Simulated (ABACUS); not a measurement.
# Electronic-structure run of KF (part 2 of 2)

The same run, continued: KF (Fm-3m, 2 atoms in the cell); Kohn-Sham DFT of a periodic cell, LDA, PseudoDojo NC SR 0.4.1 LDA stringent, no spin polarisation (ABACUS 3.10.1); cutoff 1142.88 eV, 7×7×7 k-mesh, fermi-dirac of 0.05 eV. The structure derives from an entry of the Crystallography Open Database.

Geometry of the input (Å; fractional positions):
```
0.0000  2.6719  2.6719
2.6719  0.0000  2.6719
2.6719  2.6719  0.0000
K  0.0000  0.0000  0.0000
F  0.5000  0.5000  0.5000
```

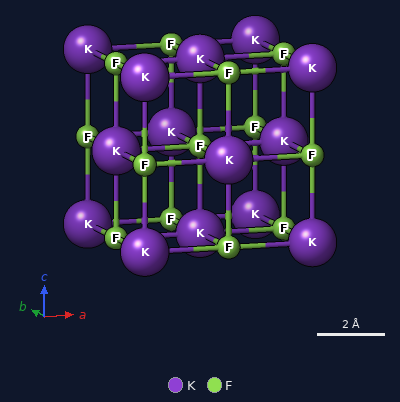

Figure 1. The structure (ball-and-stick view of the cell 4 times as large as that of the calculation, set on its symmetry axes, seen slightly off an axis). An atom can appear more than once, as a periodic image.

The program's output, continued
```
 number of pseudo atomic orbitals for F is 2
WARNING: norm of atomic wavefunction # 2 of atomic type F is 0.999995, renormalized

 -------------------------------------------
 SELF-CONSISTENT
 -------------------------------------------
                                 init_chg = atomic

 PW ALGORITHM --------------- ION=   1  ELEC=   1--------------------------------

 Density error is 0.300600241663
                          Error Threshold = 0.01
----------------------------------------------------------
     Energy           Rydberg                 eV
----------------------------------------------------------
 E_KohnSham     -109.1042206418      -1484.4390765778
 E_Harris       -106.6871986525      -1451.5538053314
 E_Fermi        0.0395062014         0.5375094448
----------------------------------------------------------

 PW ALGORITHM --------------- ION=   1  ELEC=   2--------------------------------

 Density error is 0.211124186289
                          Error Threshold = 0.00187875151039
----------------------------------------------------------
     Energy           Rydberg                 eV
----------------------------------------------------------
 E_KohnSham     -109.1754918705      -1485.4087713908
 E_Harris       -111.8031617420      -1521.1600541062
 E_Fermi        0.3782955272         5.1469746983
----------------------------------------------------------

 PW ALGORITHM --------------- ION=   1  ELEC=   3--------------------------------

 Density error is 0.00474216549869
                          Error Threshold = 0.00131952616431
----------------------------------------------------------
     Energy           Rydberg                 eV
----------------------------------------------------------
 E_KohnSham     -109.2193202820      -1486.0050875217
 E_Harris       -108.8773829504      -1481.3527914529
 E_Fermi        0.2437482010         3.3163644115
----------------------------------------------------------

 PW ALGORITHM --------------- ION=   1  ELEC=   4--------------------------------

 Density error is 0.000288383321752
                          Error Threshold = 2.96385343668e-05
----------------------------------------------------------
     Energy           Rydberg                 eV
----------------------------------------------------------
 E_KohnSham     -109.2201709733      -1486.0166617716
 E_Harris       -109.3126242365      -1487.2745529487
 E_Fermi        0.2473998920         3.3660482164
----------------------------------------------------------

 PW ALGORITHM --------------- ION=   1  ELEC=   5--------------------------------

 Density error is 4.53254355564e-06
                          Error Threshold = 1.80239576095e-06
----------------------------------------------------------
     Energy           Rydberg                 eV
----------------------------------------------------------
 E_KohnSham     -109.2202120291      -1486.0172203639
 E_Harris       -109.2282602143      -1486.1267215405
 E_Fermi        0.2467686565         3.3574598163
----------------------------------------------------------

 PW ALGORITHM --------------- ION=   1  ELEC=   6--------------------------------

 Density error is 3.35825334988e-07
                          Error Threshold = 2.83283972228e-08
----------------------------------------------------------
     Energy           Rydberg                 eV
----------------------------------------------------------
 E_KohnSham     -109.2202129501      -1486.0172328951
 E_Harris       -109.2163271878      -1485.9643643863
 E_Fermi        0.2467101707         3.3566640762
----------------------------------------------------------

 PW ALGORITHM --------------- ION=   1  ELEC=   7--------------------------------

 Density error is 5.06012305111e-09
                          Error Threshold = 2.09890834367e-09
----------------------------------------------------------
     Energy           Rydberg                 eV
----------------------------------------------------------
 E_KohnSham     -109.2202130264      -1486.0172339322
 E_KS(sigma->0) -109.2202130264      -1486.0172339322
 E_Harris       -109.2206474753      -1486.0231449140
 E_band         -9.3851577189        -127.6916216060
 E_one_elec     -41.3100906889       -562.0526182657
 E_Hartree      28.0205643658        381.2393365502
 E_xc           -23.3094737113       -317.1416598553
 E_Ewald        -72.6212129919       -988.0622923614
 E_entropy(-TS) 0.0000000000         0.0000000000
 E_descf        0.0000000000         0.0000000000
 E_exx          0.0000000000         0.0000000000
 E_Fermi        0.2467625178         3.3573762950
----------------------------------------------------------

 charge density convergence is achieved
 final etot is -1486.0172339 eV
 EFERMI = 3.357376295 eV

 STATE ENERGY(eV) AND OCCUPATIONS    NSPIN == 1
 1/5 kpoint (Cartesian) = 0.0000 0.0000 0.0000 (3383 pws)
       1       -24.5645     0.00583090
       2       -17.0963     0.00583090
       3       -7.99716     0.00583090
       4       -7.99716     0.00583090
       5       -7.99716     0.00583090
       6        1.08713     0.00583090
       7        1.08713     0.00583090
       8        1.08713     0.00583090
       9        6.90098    9.69054e-34
      10        11.6261    8.80293e-75
      11        11.6261    8.80293e-75
      12        11.6261    8.80293e-75
      13        13.3223    1.62729e-89
      14        13.3223    1.62729e-89
      15        17.4239        0.00000
      16        25.0522        0.00000
      17        25.0522        0.00000
      18        25.0522        0.00000

 2/5 kpoint (Cartesian) = 0.026734 0.026734 0.026734 (3341 pws)
       1       -24.5453      0.0466472
       2       -17.1143      0.0466472
       3       -8.05315      0.0466472
       4       -8.00460      0.0466472
       5       -8.00460      0.0466472
       6       0.896136      0.0466472
       7        1.01619      0.0466472
       8        1.01619      0.0466472
       9        7.46825    9.16710e-38
      10        11.2772    7.55716e-71
      11        11.9010    2.88550e-76
      12        11.9010    2.88550e-76
      13        13.5082        0.00000
      14        13.5082        0.00000
      15        18.3902        0.00000
      16        23.0816        0.00000
      17        23.9752        0.00000
      18        23.9752        0.00000

 3/5 kpoint (Cartesian) = 0.053468 0.053468 0.053468 (3362 pws)
       1       -24.5017      0.0466472
       2       -17.1553      0.0466472
       3       -8.17734      0.0466472
       4       -8.02107      0.0466472
       5       -8.02107      0.0466472
       6       0.532296      0.0466472
       7       0.861140      0.0466472
       8       0.861140      0.0466472
       9        8.78771    3.17344e-49
      10        10.8968    1.52130e-67
      11        12.5316    9.59962e-82
      12        12.5316    9.59962e-82
      13        14.0980        0.00000
      14        14.0980        0.00000
      15        19.0360        0.00000
      16        21.4086        0.00000
      17        21.5587        0.00000
      18        21.5587        0.00000

 4/5 kpoint (Cartesian) = 0.080201 0.080201 0.080201 (3353 pws)
       1       -24.4662      0.0466472
       2       -17.1888      0.0466472
       3       -8.27531      0.0466472
       4       -8.03403      0.0466472
       5       -8.03403      0.0466472
       6       0.282767      0.0466472
       7       0.740845      0.0466472
       8       0.740845      0.0466472
       9        9.78490    6.91980e-58
      10        11.1643    7.21807e-70
      11        12.9869    1.06547e-85
      12        12.9869    1.06547e-85
      13        15.0505        0.00000
      14        15.0505        0.00000
      15        17.3280        0.00000
      16        19.4601        0.00000
      17        19.4601        0.00000
      18        21.1880        0.00000

 5/5 kpoint (Cartesian) = 0.0000 0.0000 0.053468 (3355 pws)
       1       -24.5393      0.0349854
       2       -17.1164      0.0349854
       3       -8.04015      0.0349854
       4       -8.04015      0.0349854
       5       -8.02699      0.0349854
       6       0.773457      0.0349854
       7        1.06374      0.0349854
       8        1.06374      0.0349854
       9        7.61176    3.89748e-39
      10        10.8899    1.31080e-67
      11        12.1543    1.36512e-78
      12        12.1543    1.36512e-78
      13        13.5221        0.00000
      14        13.5280        0.00000
      15        18.7078        0.00000
      16        23.0160        0.00000
      17        23.0160        0.00000
      18        24.0031        0.00000

------------------------------------------------------------------------------------------
 TOTAL-FORCE (eV/Angstrom)
------------------------------------------------------------------------------------------
                        K1         0.0000000000         0.0000000000         0.0000000000
                        F1         0.0000000000         0.0000000000         0.0000000000
------------------------------------------------------------------------------------------

----------------------------------------------------------------
 TOTAL-STRESS (KBAR)
----------------------------------------------------------------
       -35.9761686800        -0.0000000000         0.0000000000
        -0.0000000000       -35.9761686800         0.0000000000
        -0.0000000000         0.0000000000       -35.9761686800
----------------------------------------------------------------
 TOTAL-PRESSURE: -35.976169 KBAR

 --------------------------------------------
 !FINAL_ETOT_IS -1486.0172339322100470 eV
 --------------------------------------------
```

Standard output
```
ABACUS v3.10.1

               Atomic-orbital Based Ab-initio Computation at UStc

 dft_functional readin is: pz
 dft_functional in pseudopot file is: SLAPWNOGXNOGC
 Please make sure this is what you need
 dft_functional readin is: pz
 dft_functional in pseudopot file is: SLA PW NOGXNOGC
 Please make sure this is what you need

%%%%%%%%%%%%%%%%%%%%%%%%%%%%%%%%%%%%%%%%%%%%%%%%%%%%%%%%%%%%%%%%%%%%%%%%%%%%%%%%%%%%%%%%%%%%%%%%%%%%%%%%%
 Warning: the number of valence electrons in pseudopotential > 1 for K: [Ar] 4s1
 Pseudopotentials with additional electrons can yield (more) accurate outcomes, but may be less efficient.
 If you're confident that your chosen pseudopotential is appropriate, you can safely ignore this warning.
%%%%%%%%%%%%%%%%%%%%%%%%%%%%%%%%%%%%%%%%%%%%%%%%%%%%%%%%%%%%%%%%%%%%%%%%%%%%%%%%%%%%%%%%%%%%%%%%%%%%%%%%%

 UNIFORM GRID DIM        : 45 * 45 * 45
 UNIFORM GRID DIM(BIG)   : 45 * 45 * 45
 ---------------------------------------------------------
 Self-consistent calculations for electrons
 ---------------------------------------------------------
 SPIN    KPOINTS         PROCESSORS  THREADS
 1       20              4           4
 ---------------------------------------------------------
 Use plane wave basis
 ---------------------------------------------------------
 ELEMENT NATOM       XC
 K       1
 F       1
 ---------------------------------------------------------
 Initial plane wave basis and FFT box
 ---------------------------------------------------------
 -------------------------------------------
 SELF-CONSISTENT :
 -------------------------------------------
 START CHARGE      : atomic
 ITER       ETOT/eV          EDIFF/eV         DRHO
 DA1     -1.48443908e+03   0.00000000e+00   3.0060e-01
 DA2     -1.48540877e+03  -9.69694813e-01   2.1112e-01
 DA3     -1.48600509e+03  -5.96316131e-01   4.7422e-03
 DA4     -1.48601666e+03  -1.15742499e-02   2.8838e-04
 DA5     -1.48601722e+03  -5.58592301e-04   4.5325e-06
 DA6     -1.48601723e+03  -1.25312751e-05   3.3583e-07
 DA7     -1.48601723e+03  -1.03706948e-06   5.0601e-09
----------------------------------------------------------------
 TOTAL-STRESS (KBAR)
----------------------------------------------------------------
       -35.9761686800        -0.0000000000         0.0000000000
        -0.0000000000       -35.9761686800         0.0000000000
        -0.0000000000         0.0000000000       -35.9761686800
----------------------------------------------------------------
 TOTAL-PRESSURE: -35.976169 KBAR
```

Results in brief

```json
{"quantity": "outcome", "value": "converged"}
{"quantity": "space group (tolerance 0.01 Å)", "value": "Fm-3m (225)"}
{"quantity": "electrons treated", "value": "16"}
{"quantity": "free energy", "value": "−1486.0172 eV"}
{"quantity": "Fermi energy", "value": "3.357 eV"}
{"quantity": "gap on the k-point mesh", "value": "5.81 eV"}
{"quantity": "pressure", "value": "−3.60 GPa"}
{"quantity": "largest force (length of the vector)", "value": "under 0.001 eV/Å"}
```

Hardware used: 4 MPI ranks of Intel Xeon 6975P-C (Granite Rapids). The host was shared with other jobs.
